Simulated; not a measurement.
# Energy of NbP along a shift of atoms along one path

System: NbP (Cm, 8 atoms in the cell).
Method: DFT PBE, scalar-relativistic, plane waves, PAW, no spin polarisation.

The 8 runs differ only in the geometry, by a shift of atoms along one path in a fixed cell. The shift s is measured from run 5: P7 moves along the Cartesian direction (−1.00, 0.00, 0.00), and Nb1, Nb2, Nb3, Nb4, P5, P6 and P8 with it in fixed proportion. The structure derives from a Materials Project entry.

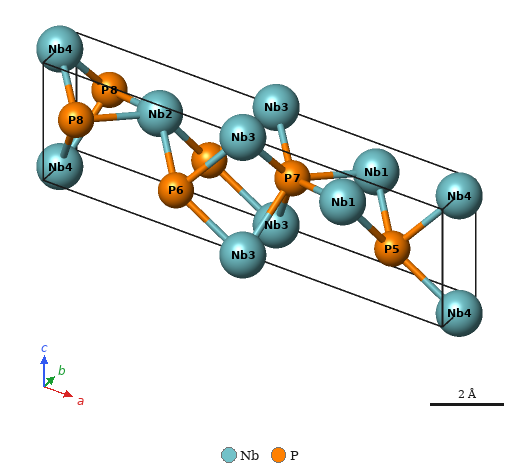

Figure 1. The structure of run 5 (ball-and-stick view of the cell of the calculation, set on other vectors, seen slightly off an axis; atoms are numbered from 1 in the order of the input). An atom can appear more than once, as a periodic image.

### Input of run 5
```yaml
crystal:
  lattice:
    - [0.0, -3.3470468457, 0.0]
    - [-3.3470468457, 0.0, 0.0]
    - [0.0, 0.0, -11.4279644616]
  atoms:
    - { symbol: Nb, position: [0.0, 0.0017786534, 0.2499653172] }
    - { symbol: Nb, position: [0.5, 0.5017786534, 0.7499653172] }
    - { symbol: Nb, position: [1.0, 0.4881292419, 0.4999653172] }
    - { symbol: Nb, position: [0.5, -0.0118707581, 0.9999653172] }
    - { symbol: P, position: [0.5, 0.4966597344, 0.1674061078] }
    - { symbol: P, position: [0.0, 0.9966597344, 0.6674061078] }
    - { symbol: P, position: [0.5, 0.0336117196, 0.4174061078] }
    - { symbol: P, position: [0.0, 0.5336117196, 0.9174061078] }
basis:
  ecutwfc: 420
kpoints:
  mp_grid: { grid: [14, 14, 4] }
hamiltonian:
  xc: pbe
scf:
  occupations: { method: gaussian, width: 0.15 }
output:
  forces: true
  stress: true
  eigenvalues: true
```

Command:
```bash
dft run input.yaml --threads 2 --pin off --max-ram 5120MiB --backend cpu --events-out ev --progress --plain --runs-dir out
```

Run 4 differs from it as follows:
```diff
-    - { symbol: Nb, position: [0.0, 0.0017786534, 0.2499653172] }
-    - { symbol: Nb, position: [0.5, 0.5017786534, 0.7499653172] }
-    - { symbol: Nb, position: [1.0, 0.4881292419, 0.4999653172] }
-    - { symbol: Nb, position: [0.5, -0.0118707581, 0.9999653172] }
-    - { symbol: P, position: [0.5, 0.4966597344, 0.1674061078] }
-    - { symbol: P, position: [0.0, 0.9966597344, 0.6674061078] }
-    - { symbol: P, position: [0.5, 0.0336117196, 0.4174061078] }
-    - { symbol: P, position: [0.0, 0.5336117196, 0.9174061078] }
+    - { symbol: Nb, position: [0.0, 0.0011857689, 0.2499653172] }
+    - { symbol: Nb, position: [0.5, 0.5011857689, 0.7499653172] }
+    - { symbol: Nb, position: [1.0, 0.4920861613, 0.4999653172] }
+    - { symbol: Nb, position: [0.5, -0.0079138387, 0.9999653172] }
+    - { symbol: P, position: [0.5, 0.4977731563, 0.1674061078] }
+    - { symbol: P, position: [0.0, 0.9977731563, 0.6674061078] }
+    - { symbol: P, position: [0.5, 0.0224078131, 0.4174061078] }
+    - { symbol: P, position: [0.0, 0.5224078131, 0.9174061078] }
```

### Results, with one run withheld

```csv
run,shift s of P7 (Å),"free energy per atom, from the lowest run given (meV)",pressure (GPa),force along the path (eV/Å)
1,−0.4125,180.34,5.03,9.673
2,−0.2625,43.00,1.29,4.900
3,−0.0750,0.00,0.08,−1.221
4,−0.0375,?,?,?
5,0.0000,22.92,0.73,−3.671
6,0.0750,68.85,2.00,−6.128
7,0.1125,100.44,2.87,−7.344
8,0.1500,137.66,3.88,−8.530
```

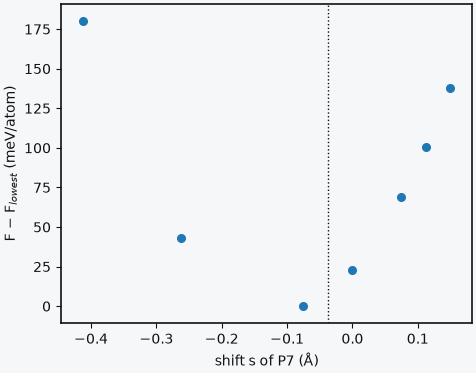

Figure 2. Free energy per atom of the runs given; the dotted line marks run 4.

Estimate the energy of run 4 from the others.

A cubic polynomial in the coordinate, fitted to the 7 runs given, misses them by at most 0.05 meV per atom. With x = s + 0.0589, it reads F = 3.002 + 218.43 x + 2039.2 x² + 8.6506 x³ (meV per atom). At run 4 it gives 8.61 meV per atom, and the run itself gives 8.59. The slope of the fit gives a force −dF/ds of −2.446 eV/Å along the path (summed over the atoms that move), and the printed forces give −2.444 eV/Å. The fit has its minimum at s = −0.1125 Å.

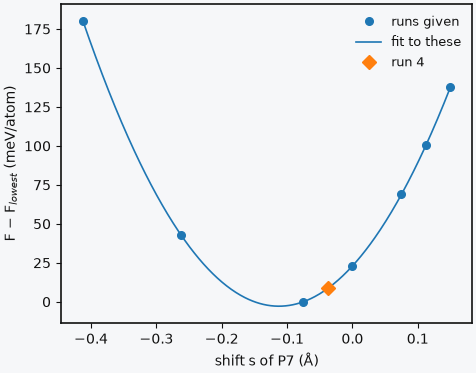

Figure 3. The fit and the withheld run.

### Output, shortened to warnings, some set-up lines, iterations and results (run 4)
```
Basis set: ecut = 420 eV, 2503 PW (Γ), exchange–correlation on 48×48×160 points (8 copies of the dense FFT grid, shifted against one another)
Symmetry: 4 space group operations
k-points: 240 of 784 (time reversal used)
Initial density: superposition of atomic densities (neutral atoms: chi_scale 0, normalization atom), corrected by the library's trained network
[...]
SCF iter   1: F=—  HF=-21240.055093 eV  |F-HF|=—  |Δ(HF+E_count)|=         —  Δρ=8.01e-3  dr2=5.59e-2  ethr=1.77e-3  ⟨swp⟩=5.9  Hψ=43246  notcnv=0
SCF iter   2: F=—  HF=-21240.052706 eV  |F-HF|=—  |Δ(HF+E_count)|=   2.39e-3  Δρ=4.46e-3  dr2=1.59e-2  ethr=7.77e-5  ⟨swp⟩=1.0  Hψ=12481  notcnv=0
SCF iter   3: F=—  HF=-21240.053765 eV  |F-HF|=—  |Δ(HF+E_count)|=   1.06e-3  Δρ=6.81e-4  dr2=4.99e-4  ethr=2.21e-5  ⟨swp⟩=2.0  Hψ=13792  notcnv=0
SCF iter   4: F=—  HF=-21240.053762 eV  |F-HF|=—  |Δ(HF+E_count)|=   3.69e-6  Δρ=1.17e-4  dr2=1.42e-5  ethr=6.94e-7  ⟨swp⟩=2.5  Hψ=16868  notcnv=0
SCF iter   5: F=—  HF=-21240.053754 eV  |F-HF|=—  |Δ(HF+E_count)|=   7.54e-6  Δρ=3.00e-5  dr2=1.44e-6  ethr=1.97e-8  ⟨swp⟩=2.9  Hψ=18815  notcnv=0
SCF iter   6: F=-21240.053754 eV  HF=-21240.053754 eV  |F-HF|=5.38e-9  |Δ(HF+E_count)|=   9.88e-8  Δρ=6.74e-6  dr2=5.68e-8  ethr=1.39e-10  ⟨swp⟩=8.1  Hψ=48144  notcnv=0
SCF 1 converged in 6 iterations: F = -21240.053754 eV  dr2 = 5.68e-8
SCF converged after 6 iterations
Free energy (F): -21240.053754 eV
Harris-Foulkes:  -21240.053754 eV  (|F-HF|=5.38e-9)
Internal energy: -21240.041244 eV  (E = F + TS)
E sigma→0 (E₀):  -21240.047499 eV
Entropy (-TS):   -0.012510 eV (-1.564 meV/atom)
Fermi energy:    14.971205 eV
--- Per-component energies (eV) ---
  E_band       = -286.989015
  E_kinetic    = 1868.648439
  E_local      = -3442.145879  (includes V_loc(G=0)·N_el)
  E_nonlocal   = 609.743321
  E_hartree    = 1119.704524
  E_xc         = -955.242916
  E_vxc        = -1104.608562  (∫ρ·V_xc dr)
  E_paw        = -14569.792710  (= ΣΔE_a)
  E_vpaw       = -458.028976  (= ΣTr[D̂ρ^β])
  E_aug_tail   = 0.000043  (compensation charges beyond the density's cutoff)
  E_ewald      = -5870.956067
  E_smearing   = -0.012510  (= −TS)
  E_closure    = 0.000000  (closes the sum)
  Σ components = -21240.053754   (vs F -21240.053754, Δ=0.00e0)
--- Forces (eV/Å), atoms counted from 1 ---
  atom   1  Nb     0.13920029     0.00000000    -0.02119088
  atom   2  Nb     0.13920029     0.00000000    -0.02119088
  atom   3  Nb    -0.93057401     0.00000000    -0.06173634
  atom   4  Nb    -0.93057401     0.00000000    -0.06173634
  atom   5  P     -0.08595920     0.00000000     0.00023207
  atom   6  P     -0.08595920     0.00000000     0.00023207
  atom   7  P      0.87733219     0.00000000     0.08269626
  atom   8  P      0.87733219     0.00000000     0.08269626
  max |Σ_I F_I| component: 2.23e-6 eV/Å
--- Stress (GPa, compression-positive) ---
        0.173556       0.000000       0.904667
        0.000000       0.579639       0.000000
        0.904667       0.000000       0.215555
  P = ⅓ Tr σ = 0.3229 GPa (3.229 kbar)
```

Run times: 8 timed runs behind this (PBE single point; inputs of 8 atoms) took 13 s of wall time each, on 2 threads of AMD EPYC 9R45 (Zen 5). The hosts were shared, so the times are rough. The program was a development build.
